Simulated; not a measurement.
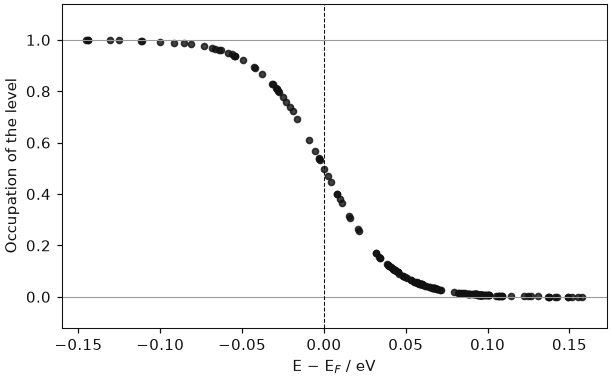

Occupations of the one-electron levels of the k mesh against their energy, from a run on ErTe, space group Fm-3m, 2 atoms in the cell, with the program.

Q: Name the smearing function and its width.

A: Fermi-Dirac smearing with a width of 0.02 eV. The occupations stay between 0 and 1 and have long exponential tails; the slope at the Fermi level is 1/(4 × width).

Run time: the run behind this (2 atoms in its input) took 52 s of wall time on one thread of Arm Neoverse V2. The host was shared with other jobs. The program was a development build.
